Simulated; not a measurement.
A series of calculations on Al

### Relaxation

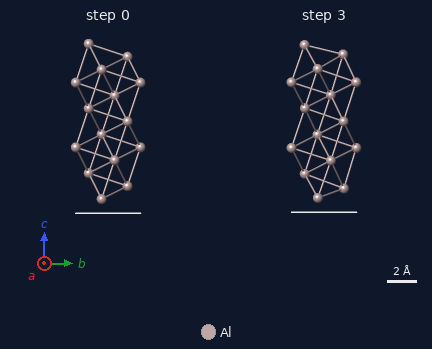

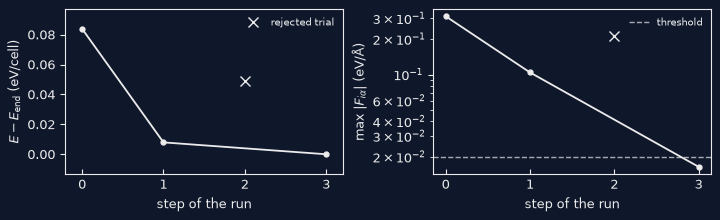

First and last geometry of a relaxation of a slab of composition Al (cut from the Fm-3m phase), with the history of the run. Style: ball-and-stick. Shown: the cell of the calculation, outlined in the plane, without the vacuum, along the a axis.

Case: (2 1 0) slab, atoms relaxed. The slab is the (2 1 0) face of Al.

Level of theory: DFT PBE, scalar-relativistic, plane waves, PAW. (plane-wave cutoff 420 eV; k-point mesh 9 × 8 × 1; occupations gaussian; smearing width 0.1 eV; no spin polarisation; dipole correction; atoms relaxed in a fixed cell; force threshold 0.02 eV/Å; at most 60 steps)

### What do the curves and the structures tell?

It converged. After 2 accepted moves (3 points after the start) the energy has fallen by 83.9 meV per cell of the calculation. The largest force component goes from 0.31 to 0.016 eV/Å. The line search rejected the trial step at point 2 of the run, counted from 0. The largest moves, 0.17 Å, are those of Al atoms. The lattice vectors keep their values. Near-neighbour distances that change, for instance: Al–Al 2.857 → 2.964 Å, Al–Al 2.857 → 2.761 Å, Al–Al 2.857 → 2.786 Å, Al–Al 2.857 → 2.925 Å. Among the angles between lasting bonds that change: Al–Al–Al 120.0° → 126.7°, Al–Al–Al 90.0° → 95.6°, Al–Al–Al 120.0° → 125.1°. Cost: 5.4 min on 1 thread of AMD EPYC 7R43 64-Core Processor (Zen 3), on a shared host, peak memory 0.84 GiB.

### Relaxation

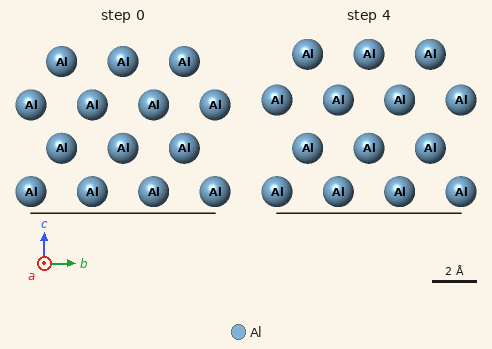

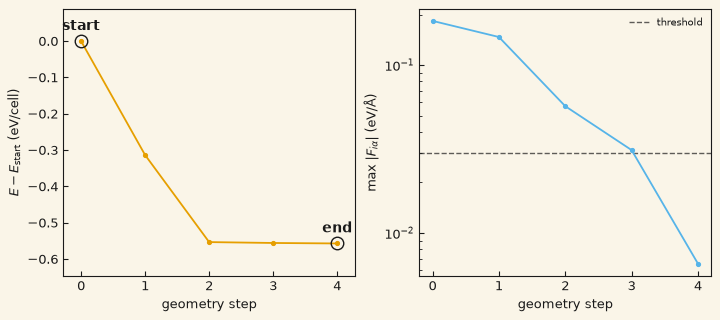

First and last geometry of a constrained relaxation of a slab of composition Al (cut from the Fm-3m phase), with the history of the run. Style: spheres-only. Shown: the cell of the calculation, outlined in the plane, without the vacuum (origin shifted), along the a axis.

Case: clean slab, lower planes held. The slab is the (1 0 0) face of Al. 18 atoms are held fixed.

Method: DFT PBE+D3(BJ), scalar-relativistic, plane waves, PAW. (plane-wave cutoff 420 eV; k-point mesh 3 × 3 × 1; occupations gaussian; smearing width 0.1 eV; no spin polarisation; dipole correction; atoms relaxed in a fixed cell; force threshold 0.03 eV/Å; at most 70 steps)

Question: Read the history and describe the run.

Answer: It converged. The largest moves, 0.33 Å, are those of Al atoms. The cell doesn't change. Some distances before and after: Al–Al 2.816 → 2.978 Å, Al–Al 2.816 → 2.895 Å. The energy falls by 0.557 eV per cell of the calculation in 4 geometry steps. Largest force component left free by the constraints: 0.18 eV/Å at the start, 0.0066 eV/Å at the end. Cost: 83 s on 4 threads of Intel(R) Xeon(R) Platinum 8259CL CPU @ 2.50GHz (Skylake/Cascade Lake) (shared host), peak memory 2.2 GiB.

### A change

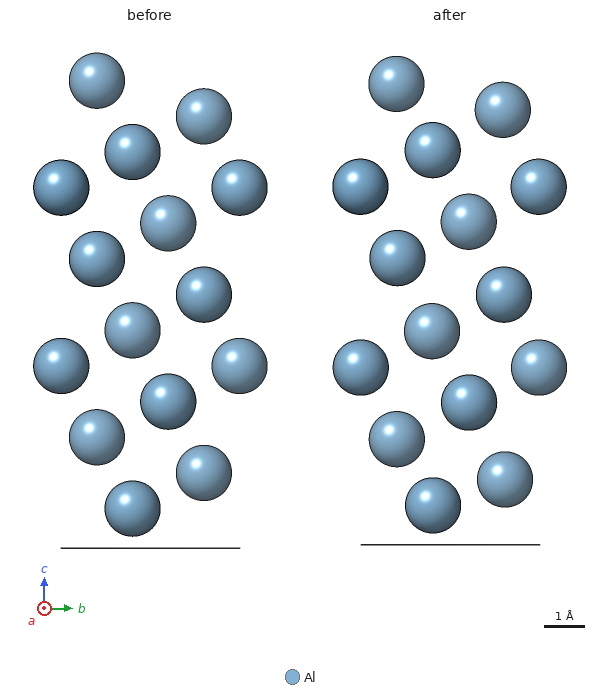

Left: a (2 1 0) slab of Al as cut from the relaxed bulk. Right: the same structure after one change, at the same scale. Style: spheres-only. Shown: the cell of the calculation, outlined in the plane, without the vacuum, along the a axis.

All numbers below come from DFT PBE, scalar-relativistic, plane waves, PAW. Settings: plane-wave cutoff 420 eV; occupations gaussian; smearing width 0.1 eV; no spin polarisation. The k-mesh is chosen for each cell (9×8×37, 9×8×1).

The atoms of the slab are relaxed at the bulk's in-plane cell.

### And its effect?

The surface energy (mean of the two faces) falls from 1.05 to 1.02 J/m². The top spacing, between the Al and Al planes, goes from 0.90 to 0.66 Å (−27.3 %), the bottom one (Al to Al) from 0.90 to 0.66 Å (−27.3 %). The cell doesn't change. The largest moves relative to the layer's centre, 0.17 Å, are those of Al atoms. Near-neighbour distances before and after: Al–Al 2.857 → 2.761 to 2.964 Å.

### Scan

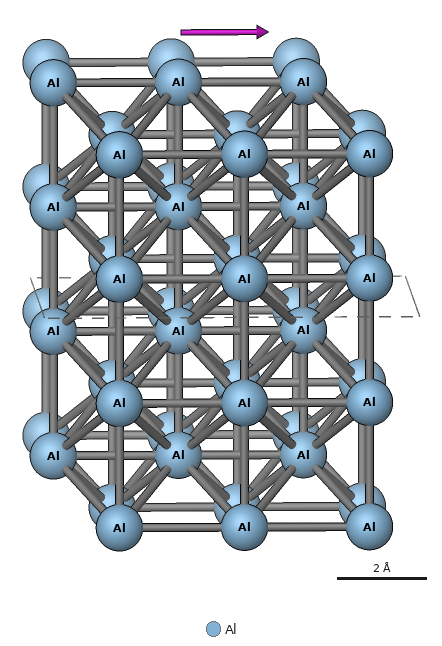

Solid Al (Fm-3m): the crystal above a cut along the (0 1 1) plane of the conventional cell (between a plane of Al below and one of Al above, 1.41 Å apart) is slid rigidly by fractions of an in-plane lattice vector 2.82 Å long (a generalised stacking fault). One cut stands in each cell, which starts 11.3 Å high; nothing is relaxed, and the dashed outline marks the cut, the arrow on top the direction of slip. The picture shows the perfect crystal around the cut (dashed). Style: ball-and-stick. Shown: the layers on both sides of the cut, from the side, nearly along the cut plane.

Theory: DFT PBE+D3(BJ), scalar-relativistic, plane waves, PAW. Settings: plane-wave cutoff 420 eV; k-point mesh 15 × 21 × 6; occupations gaussian; smearing width 0.15 eV; no spin polarisation. Energies (free energies at the smearing named) are counted from the relaxed crystal.

```xyz
8
Lattice="3.9827 0.0000 0.0000 0.0000 1.9914 -1.9914 0.0000 7.9655 7.9655" Properties=species:S:1:pos:R:3 pbc="T T T"
Al    0.0000    0.0000    0.0000
Al    1.9914    1.9914    0.0000
Al    0.0000    3.9827    0.0000
Al    1.9914    3.9827    1.9914
Al    0.0000    5.9741    1.9914
Al    1.9914    5.9741    3.9827
Al    0.0000    7.9655    3.9827
Al    1.9914    7.9655    5.9741
```

Question: Give the energy at each point (the slip: 0.00, 0.10, 0.20, 0.30, 0.40, 0.50, 0.60, 0.70, 0.80, 0.90, 1.00).

Answer:
```tsv
slip (fraction of the lattice vector)	γ (mJ/m²)
0.00	0
0.10	75
0.20	283
0.30	549
0.40	768
0.50	853
0.60	768
0.70	549
0.80	283
0.90	75
1.00	0
```

Points that are alike by symmetry were computed once.

The curve starts and ends at zero, since a full lattice vector restores the crystal. Its highest computed point is 853 mJ/m² at slip 0.50, which the unstable stacking-fault energy of this rigid path equals or slightly exceeds. No local minimum shows among the points, so there is no metastable fault on this line. The path is symmetric about half-way. Relaxation across the fault would lower the values.

### Scan

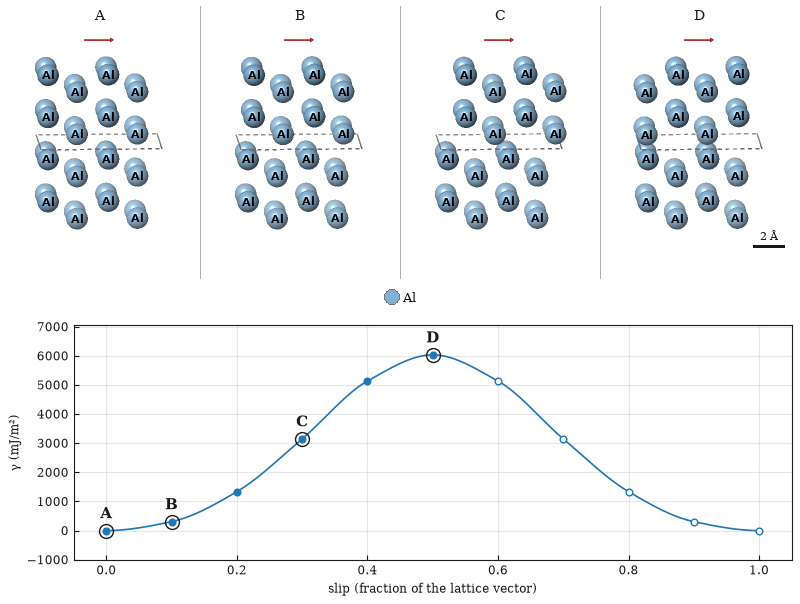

A scan of solid Al (Fm-3m): the crystal above a cut along the (0 1 1) plane of the conventional cell (between a plane of Al below and one of Al above, 1.41 Å apart) is slid rigidly by fractions of an in-plane lattice vector 3.98 Å long (a generalised stacking fault). One cut stands in each cell, which starts 11.3 Å high; nothing is relaxed, and the dashed outline marks the cut, the arrow on top the direction of slip. The lettered frames are marked on the plot. Hollow markers are points alike by symmetry, not computed again. A spheres-only model of the layers on both sides of the cut, seen from the side, nearly along the cut plane.

Level of theory: DFT PBE+D3(BJ), scalar-relativistic, plane waves, PAW. Set-up: plane-wave cutoff 420 eV; k-point mesh 15 × 21 × 6; occupations gaussian; smearing width 0.15 eV; no spin polarisation. Energies (free energies at the smearing named) are counted from the relaxed crystal.

Q: What does the scan show?

A: The curve starts and ends at zero, since a full lattice vector restores the crystal. Its highest computed point is 6035 mJ/m² at slip 0.50, which the unstable stacking-fault energy of this rigid path equals or slightly exceeds. No local minimum shows among the points, so there is no metastable fault on this line. The path is symmetric about half-way. Relaxation across the fault would lower the values.

### Energy map

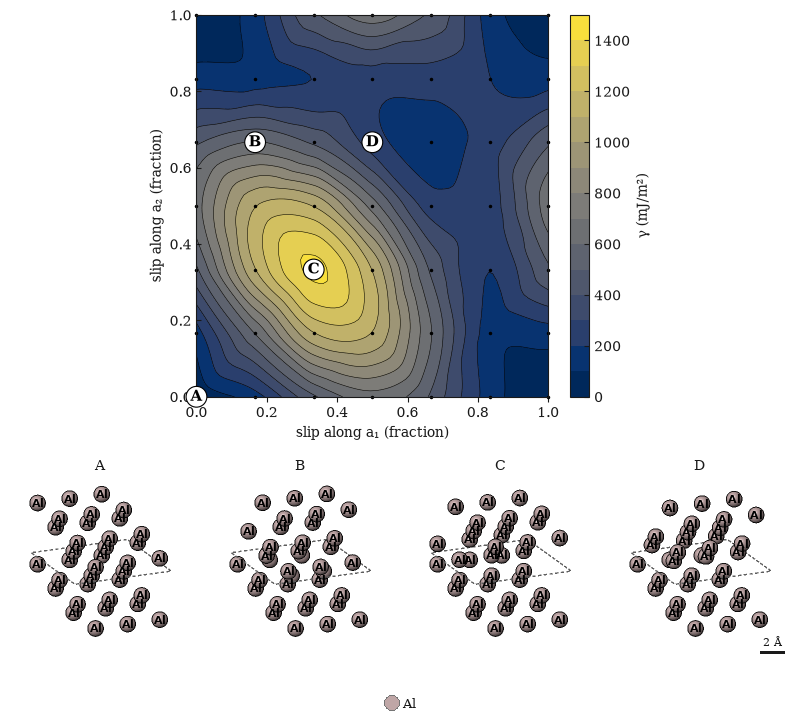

Energy scan for a crystal of Al (Fm-3m), in which the crystal above a cut along the (1 1 1) plane of the conventional cell (between a plane of Al below and one of Al above, 2.30 Å apart) is slid rigidly over the whole in-plane cell (a gamma surface). One cut stands in each cell, which starts 13.8 Å high; nothing is relaxed, and the dashed outline marks the cut. The map is interpolated between the computed points (dots). The lettered frames are marked on it. The picture is a spheres-only view of the layers on both sides of the cut, seen obliquely from above.

Theory: DFT PBE+D3(BJ), scalar-relativistic, plane waves, PAW. Settings: plane-wave cutoff 420 eV; k-point mesh 24 × 24 × 5; occupations gaussian; smearing width 0.15 eV; no spin polarisation. Energies (free energies at the smearing named) are counted from the relaxed crystal.

### Where is the lowest point of the map, and what else does it tell?

The corners are the perfect crystal. The highest computed fault energy is 1421 mJ/m² at (0.33, 0.33), and the lowest away from the corners 143 mJ/m² at (0.67, 0.67). Relaxation across the fault would lower these values. The frames lie at A (0.000, 0.000): 0 mJ/m², B (0.167, 0.667): 606 mJ/m², C (0.333, 0.333): 1421 mJ/m², D (0.500, 0.667): 252 mJ/m².
